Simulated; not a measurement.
System: a (110) slab cut from InN (F-43m), of composition In₈HIN₈ (not the bulk's), ended by InN planes, 36 atoms in the cell, the whole at its places in the relaxed adsorbed structure; a = 7.14 Å, b = 10.10 Å, c = 25.08 Å, α = 90.00°, β = 90.00°, γ = 90.00°.

Method: DFT PBE, scalar-relativistic, plane waves, PAW, no spin polarisation, 3×2×1 k mesh, 420 eV cutoff, Gaussian smearing of 0.1 eV.

What does the potential across the slab give for the band edges against vacuum?

From the vacuum level at the right face the ionisation potential is 6.12 eV and the electron affinity 5.75 eV; at the left face they are 4.82 and 4.45 eV. The slab's gap, their difference before rounding, is 0.38 eV. The vacuum level is 1.30 eV higher at the right than at the left, so the slab carries a dipole along its normal; the ramp in the vacuum, at or near the edge of the plot, is the dipole correction that keeps each side flat. The outermost atoms are 7.7 Å apart, which leaves 17.3 Å of vacuum in a cell 25.1 Å high.

The atoms aren't at rest in this cell (largest force 1.9 eV/Å), so the relaxed material can differ. Spin-orbit coupling is left out, which matters for I.

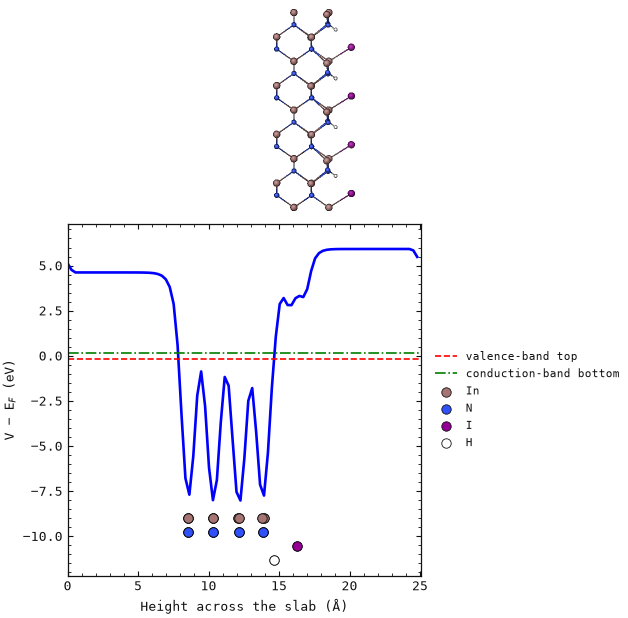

Plane-averaged electrostatic potential energy of an electron across the slab; circles at the bottom mark the heights of the atoms. The structure is drawn too.

The PBE single point behind this (36 atoms in its input) needed 38 s of wall time on 4 threads of Intel Xeon Platinum 8488C (Sapphire Rapids), with a peak memory of 5.1 GiB. The command was `dft run input.yaml --threads 4 --pin off --max-ram 12288MiB --backend cpu --events-out ev --progress --plain --runs-dir out`. The host was shared, so the time is rough. The program was a development build.
